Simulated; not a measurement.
# Single-point calculation, with input and output: Li4Nb4O11 (charge +2)

System: Li4Nb4O11 (defect cell, 19 atoms in the cell, total charge +2).
Method: DFT PBEsol, scalar-relativistic, plane waves, PAW, PAW set soft_1, no spin polarisation.

The structure derives from an entry of the Crystallography Open Database. Figures and captions count atoms from 1; the log counts them from 0 in places.

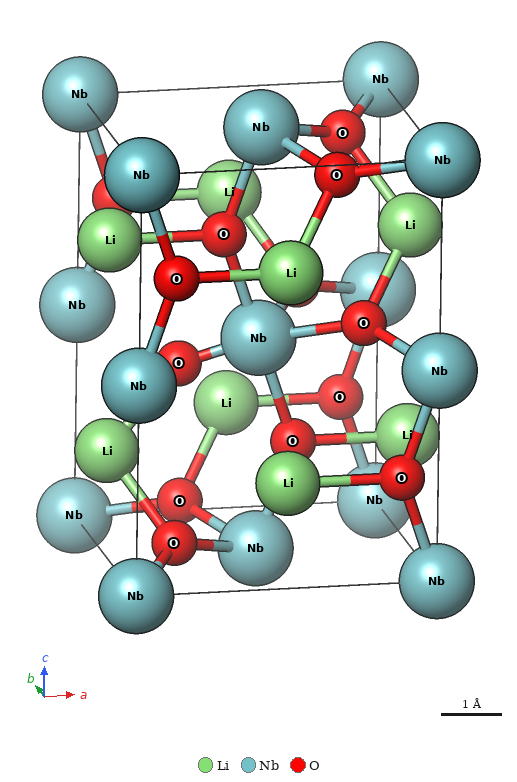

Fig. 1: The input geometry (ball-and-stick view of the cell of the calculation, seen slightly off an axis).

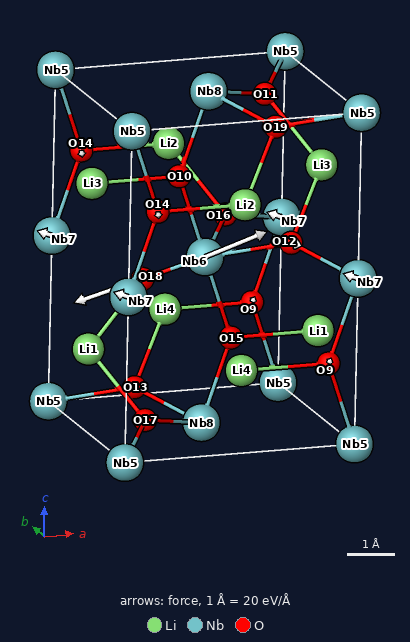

Fig. 2: Forces on the atoms as white arrows (ball-and-stick view of the cell of the calculation, seen slightly off an axis; atoms are numbered from 1 in the order of the input); the smallest are left out. The largest act on O18 (31.96 eV/Å); Nb6 (29.80 eV/Å). The geometry is not a stationary point of this energy.

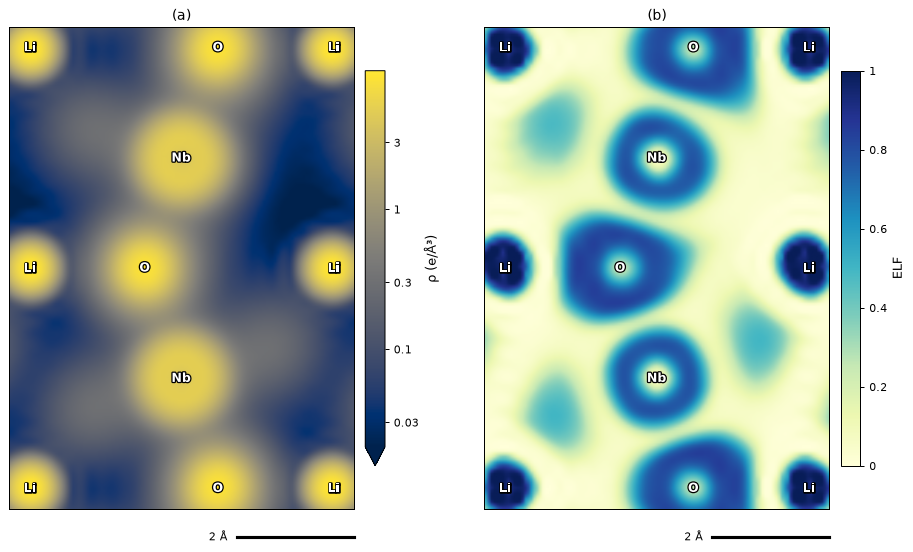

Fig. 3: (a) valence charge density (pseudo); (b) ELF on the (010) plane of the calculation cell. The section cuts through Li, Nb and O sites. Li–O (1.97 Å): the density is about 0.33 e/Å³ at the midpoint; the ELF is about 0.55 at the midpoint. Away from the nuclei the density in this plane falls to 0.02 e/Å³ at its lowest. The strong features right at Li and Nb lie inside the PAW spheres (semicore, d or f shells) and say nothing about bonding. The plotted fields are those of the smooth pseudo-waves, so they aren't physical inside the PAW spheres.

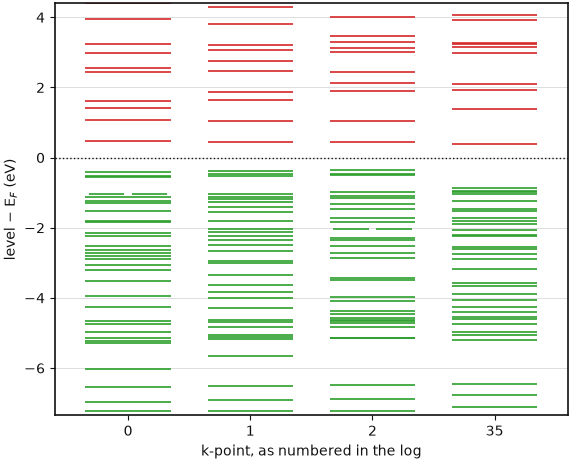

Fig. 4: Kohn–Sham levels near the Fermi level (dotted) at the few k-points that the log prints; levels within 0.02 eV of each other stand side by side. Among these points the highest filled and lowest empty levels are 0.75 eV apart; the gap on the full mesh, 0.64 eV, has an edge at a point that isn't printed.

The input and output of the run follow.

Input file:
```yaml
crystal:
  lattice:
    - [5.1825903872, 0.0, 0.0]
    - [0.0, 2.9921699552, -4.5492247954]
    - [0.0, 5.9843399104, 4.5492247953]
  atoms:
    - { symbol: Li, position: [0.0, 0.5, 0.25] }
    - { symbol: Li, position: [0.5, 0.0, 0.75] }
    - { symbol: Li, position: [0.0, 0.5, 0.75] }
    - { symbol: Li, position: [0.5, 0.0, 0.25] }
    - { symbol: Nb, position: [0.0, 0.0, 0.0] }
    - { symbol: Nb, position: [0.5, 0.5, 0.5] }
    - { symbol: Nb, position: [0.0, 0.0, 0.5] }
    - { symbol: Nb, position: [0.5, 0.5, 0.0] }
    - { symbol: O, position: [0.8795714442, 0.0, 0.25] }
    - { symbol: O, position: [0.3795714442, 0.5, 0.75] }
    - { symbol: O, position: [0.8102142779, 0.6897857221, 0.9397857221] }
    - { symbol: O, position: [0.8102142779, 0.3102142779, 0.5602142779] }
    - { symbol: O, position: [0.3102142779, 0.8102142779, 0.0602142779] }
    - { symbol: O, position: [0.1204285558, 0.0, 0.75] }
    - { symbol: O, position: [0.6204285558, 0.5, 0.25] }
    - { symbol: O, position: [0.6897857221, 0.8102142779, 0.5602142779] }
    - { symbol: O, position: [0.1897857221, 0.3102142779, 0.0602142779] }
    - { symbol: O, position: [0.2447217783, 0.5438894726, 0.4397857221] }
    - { symbol: O, position: [0.6897857221, 0.1897857221, 0.9397857221] }
total_charge: 2
basis:
  ecutwfc: 420
kpoints:
  mp_grid: { grid: [4, 4, 4] }
hamiltonian:
  xc: pbesol
  pseudopotentials: { kind: paw, paw: { folder: soft_1 } }
scf:
  occupations: { method: gaussian, width: 0.05 }
output:
  forces: true
  stress: true
  eigenvalues: true
  write_density: true
  write_potential: true
  elf: true
  volumetric_format: npy
```

Launch command:
```bash
dft run input.yaml --threads 4 --pin off --max-ram 8192MiB --backend cpu --events-out ev --progress --plain --runs-dir out
```

The program's output:
```
Warning: [file] the record states the generating functional pbe (its physics header spells it `PBE`), which answers neither for hamiltonian.xc's functional nor for the pbesol family's — results may be inconsistent (PPs are generated against a specific XC)
Warning: [file] the record states the generating functional pbe (its physics header spells it `PBE`), which answers neither for hamiltonian.xc's functional nor for the pbesol family's — results may be inconsistent (PPs are generated against a specific XC)
Warning: [file] the record states the generating functional pbe (its physics header spells it `PBE`), which answers neither for hamiltonian.xc's functional nor for the pbesol family's — results may be inconsistent (PPs are generated against a specific XC)
Engine: dft, aarch64-unknown-linux-gnu
Pseudopotentials: kind: paw
Pseudopotential: Li, paw, valence charge 3, recommended cutoff 420 eV (normal), [file]
Pseudopotential: Nb, paw, valence charge 13, recommended cutoff 420 eV (normal), [file]
Pseudopotential: O, paw, valence charge 6, recommended cutoff 420 eV (normal), [file]
Functional definition: PBEsol
  exchange = pbesol_x
  correlation = pbesol_c
Crystal: 19 atoms, lattice volume = 211.637 Å³
Basis set: ecut = 420 eV, 4163 PW (Γ), exchange–correlation on 72×80×108 points (8 copies of the dense FFT grid, shifted against one another)
Bands: 83, of which v1, the nominal top of the filled ones, is band 64 counted from 1 (63 counted from 0)
Symmetry: 1 space group operations
Space group: P1 (ITA 1), of the structure as read, at distance tolerance 6.0e-5 Å
k-points: 36 of 64 (time reversal used)
Non-local potential: Li, projectors of the file, l = 0: 3, l = 1: 2, l = 2: 1
Non-local potential: Nb, projectors of the file, l = 0: 3, l = 1: 2, l = 2: 2, l = 3: 1
Non-local potential: O, projectors of the file, l = 0: 2, l = 1: 2, l = 2: 1
PAW form: soft (Blöchl's): semilocal exchange-correlation on the pseudo side does not see the compensation charge
PAW frozen core: Nb, regenerated for the run's functional, and the local potential with it (the file was generated under x = pbe(κ = 0.804, μ = 0.2195149727645171), c = pbe(β = 0.06672455060314922))
PAW frozen core: O, regenerated for the run's functional, and the local potential with it (the file was generated under x = pbe(κ = 0.804, μ = 0.2195149727645171), c = pbe(β = 0.06672455060314922))
PAW one-centre angular grid: Li, 110 points (default); XC on 64 Gauss nodes
PAW one-centre angular grid: Nb, 590 points (default); XC on 64 Gauss nodes
PAW one-centre angular grid: O, 110 points (default); XC on 64 Gauss nodes
Initial density: superposition of atomic densities (chi_scale 0.1, normalization cell, long waves kept (reshape's long-wave potential 0.23 eV rms))
Initial wavefunctions: pseudopotential atomic-orbital guess
Functional: x = pbesol(κ = 0.804, μ = 0.12345679012345678), c = pbesol(β = 0.046)
SCF iter   1: F=—  HF=-24999.186822 eV  |F-HF|=—  |Δ(HF+E_count)|=         —  Δρ=1.09e-1  dr2=2.61e1  ethr=3.10e-3  ⟨swp⟩=5.9  Hψ=11778  notcnv=0  defer=74
preconditioner: auto → Resta (q_TF=auto, 2.509 Å⁻¹)  ε∞=5.0  [insulator: Δε(μ)=3.290 eV  Ē_g=11.915 eV  σ=0.050 eV  W_gap=1.00  n_scr=50 (ndim 8)  ℏωp=23.9 eV  f_vac=0.000  D(μ)=0.00/eV (n_scr^D=0)  ε∞_Penn≈5.0]
SCF iter   2: F=—  HF=-24994.531198 eV  |F-HF|=—  |Δ(HF+E_count)|=    4.66e0  Δρ=4.68e-2  dr2=5.51e0  ethr=3.10e-3  ⟨swp⟩=2.1  Hψ=5651  notcnv=0  defer=510
SCF iter   3: F=—  HF=-24993.455237 eV  |F-HF|=—  |Δ(HF+E_count)|=    1.08e0  Δρ=1.05e-2  dr2=2.92e-1  ethr=3.10e-3  ⟨swp⟩=3.1  Hψ=3960  notcnv=0  defer=510
SCF iter   4: F=—  HF=-24993.418928 eV  |F-HF|=—  |Δ(HF+E_count)|=   3.63e-2  Δρ=2.24e-3  dr2=1.92e-2  ethr=2.28e-4  ⟨swp⟩=3.3  Hψ=5718  notcnv=0  defer=535
SCF iter   5: F=—  HF=-24993.420600 eV  |F-HF|=—  |Δ(HF+E_count)|=   1.67e-3  Δρ=6.38e-4  dr2=1.42e-3  ethr=1.50e-5  ⟨swp⟩=2.0  Hψ=3713  notcnv=0  defer=535
SCF iter   6: F=—  HF=-24993.420946 eV  |F-HF|=—  |Δ(HF+E_count)|=   3.46e-4  Δρ=1.99e-4  dr2=1.03e-4  ethr=1.11e-6  ⟨swp⟩=2.0  Hψ=4367  notcnv=0  defer=535
SCF iter   7: F=—  HF=-24993.420985 eV  |F-HF|=—  |Δ(HF+E_count)|=   3.97e-5  Δρ=5.87e-5  dr2=8.92e-6  ethr=8.02e-8  ⟨swp⟩=2.0  Hψ=4609  notcnv=0  defer=535
SCF iter   8: F=—  HF=-24993.421223 eV  |F-HF|=—  |Δ(HF+E_count)|=   2.37e-4  Δρ=1.72e-5  dr2=8.05e-7  ethr=6.97e-9  ⟨swp⟩=2.0  Hψ=4624  notcnv=0  defer=535
SCF iter   9: F=-24993.421223 eV  HF=-24993.421223 eV  |F-HF|=1.07e-8  |Δ(HF+E_count)|=   2.32e-7  Δρ=4.89e-6  dr2=5.95e-8  ethr=7.81e-11  ⟨swp⟩=16.6  Hψ=23257  notcnv=0
SCF 1 converged in 9 iterations: F = -24993.421223 eV  dr2 = 5.95e-8
  greatest PAW one-centre occupation: 1.000 electrons in one spin orbital (limit 2), on the Li atom at site 0 (counted from 0), in its partial waves of l = 0
SCF converged after 9 iterations
Free energy (F): -24993.421223 eV
Harris-Foulkes:  -24993.421223 eV  (|F-HF|=1.07e-8)
Internal energy: -24993.421223 eV  (E = F + TS)
E sigma→0 (E₀):  -24993.421223 eV
Fermi energy:    8.010567 eV
--- Per-component energies (eV) ---
  E_band       = -1095.585616
  E_kinetic    = 3389.895456
  E_local      = -8597.838507  (includes V_loc(G=0)·N_el)
  E_nonlocal   = 866.900189
  E_hartree    = 3038.107093
  E_xc         = -1455.990441
  E_vxc        = -1823.227896  (∫ρ·V_xc dr)
  E_paw        = -13914.456242  (= ΣΔE_a)
  E_vpaw       = -1007.537403  (= ΣTr[D̂ρ^β])
  E_aug_tail   = 0.009284  (compensation charges beyond the density's cutoff)
  E_ewald      = -8321.191059
  E_core_change = 1.143005  (= ΣΔE_core)
  E_smearing   = -0.000000  (= −TS)
  E_closure    = 0.000000  (closes the sum)
  E_deformation_potential = 34.210346  (in the stress; not in F)
  Σ components = -24993.421223   (vs F -24993.421223, Δ=0.00e0)
--- Forces (eV/Å), atoms counted from 1 ---
  atom   1  Li    -0.57918642    -0.97352841    -0.47450082
  atom   2  Li     0.34134104     0.73239294     0.56898256
  atom   3  Li    -0.00666263     0.50966336     0.43448857
  atom   4  Li     0.71230462    -1.26016590    -0.63066940
  atom   5  Nb    -0.38372963    -0.24629963    -0.22776248
  atom   6  Nb    28.02981027     7.08625041     7.23734068
  atom   7  Nb    -6.67354957     2.78373294     0.25682217
  atom   8  Nb     0.36258231    -0.33232924    -0.02887374
  atom   9  O      1.26521550     2.06080003     1.86676251
  atom  10  O     -0.09405929    -0.52488788     0.15804643
  atom  11  O      0.18917064     0.28685064    -0.38457981
  atom  12  O      3.67890739    -3.18187387     3.82361292
  atom  13  O     -0.17759421     0.58784882     0.04438147
  atom  14  O      0.46634293    -2.92406968    -1.91771015
  atom  15  O      0.53060979     0.08951526     0.66030850
  atom  16  O      1.95777349     0.55661689    -1.95871869
  atom  17  O     -0.13772985     0.00067076     0.48084339
  atom  18  O    -29.84685114    -5.19678054   -10.18796490
  atom  19  O      0.36533923    -0.05444164     0.27914218
  max |Σ_I F_I| component: 4.86e-5 eV/Å
--- Stress (GPa, compression-positive) ---
       35.304228       4.031591       9.683937
        4.031584       6.182174       1.906013
        9.683933       1.906016       9.671448
  P = ⅓ Tr σ = 17.0526 GPa (170.526 kbar)
--- Band table (eV; the first three rows and the last of 36) ---
  k-point 0: bands = ["-48.4713", "-46.9757", "-46.6437", "-46.3955", "-35.8515", "-34.7086", "-34.6235", "-34.3125", "-26.0062", "-24.7234", "-24.5688", "-24.4540", "-22.9950", "-22.8412", "-22.8338", "-22.8280", "-22.7782", "-22.5699", "-22.5627", "-22.5475", "-10.2946", "-9.8620", "-9.6765", "-9.0274", "-8.8143", "-8.6145", "-8.6049", "-8.1942", "-7.6536", "-7.4268", "-7.3930", "0.7946", "1.0557", "1.4613", "1.9731", "2.7238", "2.7956", "2.8748", "3.0407", "3.2777", "3.3564", "3.7401", "4.0542", "4.4920", "4.8000", "4.9431", "5.1155", "5.2105", "5.2955", "5.3753", "5.4851", "5.7849", "5.8540", "6.1680", "6.2049", "6.4811", "6.7074", "6.7715", "6.9002", "6.9684", "6.9855", "7.4619", "7.4905", "7.6116", "8.4844", "9.0787", "9.4345", "9.6384", "10.4567", "10.5515", "10.9991", "11.2542", "11.9625", "12.4088", "12.5587", "13.1080", "13.3524", "13.5040", "14.2441", "14.5306", "15.3022", "15.3833", "15.7333"]
  k-point 1: bands = ["-48.4713", "-46.9757", "-46.6437", "-46.3955", "-35.8515", "-34.7086", "-34.6235", "-34.3125", "-26.0062", "-24.7234", "-24.5688", "-24.4512", "-22.9994", "-22.8412", "-22.8331", "-22.8285", "-22.7507", "-22.5932", "-22.5628", "-22.5536", "-10.2863", "-9.7312", "-9.6537", "-8.9861", "-8.8059", "-8.7034", "-8.6040", "-8.1917", "-7.8591", "-7.4284", "-7.3930", "0.7962", "1.0986", "1.4984", "2.3537", "2.8364", "2.8849", "2.9638", "3.1942", "3.3291", "3.3682", "3.7111", "4.0014", "4.1832", "4.3861", "4.6538", "5.0134", "5.0664", "5.3425", "5.5313", "5.6699", "5.7733", "5.8952", "5.9827", "6.1990", "6.4624", "6.6088", "6.7425", "6.8231", "6.8831", "6.9838", "7.4915", "7.5305", "7.6306", "8.4686", "9.0642", "9.6499", "9.8883", "10.4708", "10.7527", "11.0806", "11.2261", "11.8129", "12.3016", "12.6219", "13.1217", "13.3131", "13.6018", "14.2761", "14.5804", "15.1126", "15.3674", "15.8770"]
  k-point 2: bands = ["-48.4713", "-46.9757", "-46.6437", "-46.3955", "-35.8515", "-34.7086", "-34.6235", "-34.3125", "-26.0062", "-24.7233", "-24.5688", "-24.4484", "-23.0039", "-22.8412", "-22.8323", "-22.8292", "-22.7036", "-22.6405", "-22.5628", "-22.5553", "-10.2801", "-9.6899", "-9.3296", "-9.2601", "-8.9102", "-8.6049", "-8.3539", "-8.2852", "-8.1850", "-7.4300", "-7.3929", "0.7970", "1.1411", "1.5283", "2.8536", "2.8761", "3.1895", "3.2954", "3.3427", "3.3779", "3.4337", "3.5592", "3.6436", "3.9296", "4.0338", "4.5168", "4.5702", "5.1544", "5.2843", "5.4909", "5.6750", "5.7227", "5.9640", "5.9707", "6.1611", "6.2972", "6.5409", "6.6902", "6.8720", "6.9232", "7.0318", "7.5062", "7.5436", "7.6622", "8.4508", "9.0520", "9.9082", "10.1448", "10.4599", "11.0346", "11.1397", "11.2988", "11.4715", "12.0250", "12.7468", "13.1158", "13.3149", "13.6383", "14.3456", "14.6515", "15.2960", "15.3562", "15.5640"]
  k-point 35: bands = ["-48.4713", "-46.9757", "-46.6436", "-46.3956", "-35.8515", "-34.7086", "-34.6235", "-34.3125", "-26.0092", "-24.7277", "-24.5651", "-24.4485", "-23.0040", "-22.8515", "-22.8334", "-22.8327", "-22.7039", "-22.6405", "-22.5576", "-22.5508", "-10.0294", "-9.7370", "-9.2972", "-9.2389", "-8.7124", "-8.6340", "-8.4271", "-8.3659", "-8.2880", "-7.5509", "-7.5152", "0.9124", "1.2372", "1.5468", "2.8083", "2.9602", "3.0248", "3.2678", "3.3967", "3.4612", "3.6203", "3.7469", "3.9622", "4.1282", "4.3396", "4.4380", "4.8400", "5.1136", "5.2493", "5.3966", "5.4527", "5.7858", "5.8070", "5.9394", "6.1144", "6.2137", "6.2893", "6.4893", "6.5338", "6.7673", "6.9786", "7.0258", "7.0647", "7.1420", "8.4095", "9.3976", "9.9297", "10.1213", "11.0014", "11.1657", "11.2571", "11.2888", "11.9232", "12.0908", "12.8083", "12.9160", "12.9448", "13.7273", "14.2588", "14.5820", "15.2990", "15.5534", "15.6991"]
```

Summary:

- outcome: converged
- electrons treated: 128
- free energy: −24993.4212 eV
- Fermi energy: 8.011 eV
- gap on the k-point mesh: 0.64 eV
- pressure: 17.05 GPa
- largest force (length of the vector): 31.963 eV/Å
- hardware: 4 threads of Arm Neoverse N1, 98 GiB of memory available, shared host
- wall time: 41 s (CPU time 2.7 min)
- peak memory: 0.9 GiB

The program warns: the PAW datasets were made with another functional.
